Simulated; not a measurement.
A periodic structure is given below.

```
Ti
1.0
     2.84617    0.00000    0.00000
    -1.42308    2.46485    0.00000
     0.00000    0.00000    4.51117
Ti
2
Direct
  0.33333 0.66667 0.25000
  0.66667 0.33333 0.75000
```

**Describe what this structure looks like.**

The element is titanium. Its lattice is primitive hexagonal, its space group P6_3/mmc (No. 194). The structure type is hexagonal close-packed (Mg type). The cell holds two atoms. Around each Ti lie twelve Ti in an anticuboctahedral arrangement at 2.79 to 2.85 Å. The bonds build a three-dimensional framework.

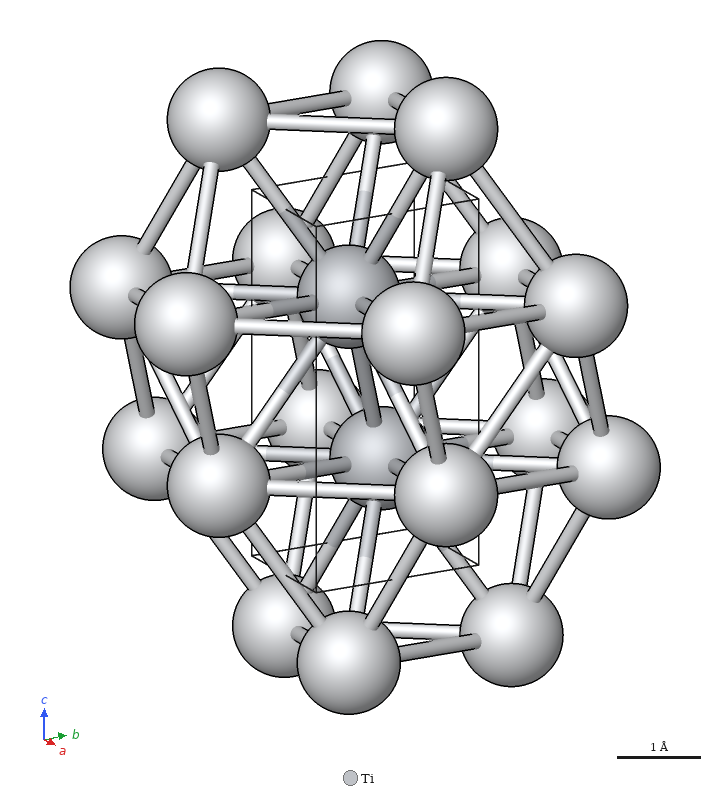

Structure drawing (ball-and-stick), viewed slightly off an axis. The parallelepiped is the conventional unit cell. Atoms of adjacent cells appear where they bond to atoms in the box, in fainter colours.

Starting structure: a structure based on an entry of the Crystallography Open Database. The cell was then strained or its atoms displaced on purpose. It was relaxed at fixed volume with DFT PBE, scalar-relativistic, plane waves, PAW.

At this level of theory the cell isn't at rest (compressed, at 13 GPa), so its distances can differ from those at equilibrium, the more so the softer the solid.

A run of the PBE fixed-volume relaxation behind this (2 atoms in its input) took 9.9 s of wall time on one thread of Arm Neoverse V2. Command: `dft run input.yaml --threads 1 --pin off --max-ram 2560MiB --backend cpu --events-out ev --progress --plain --runs-dir out`. The host was shared, so the time is rough. The program was a development build.
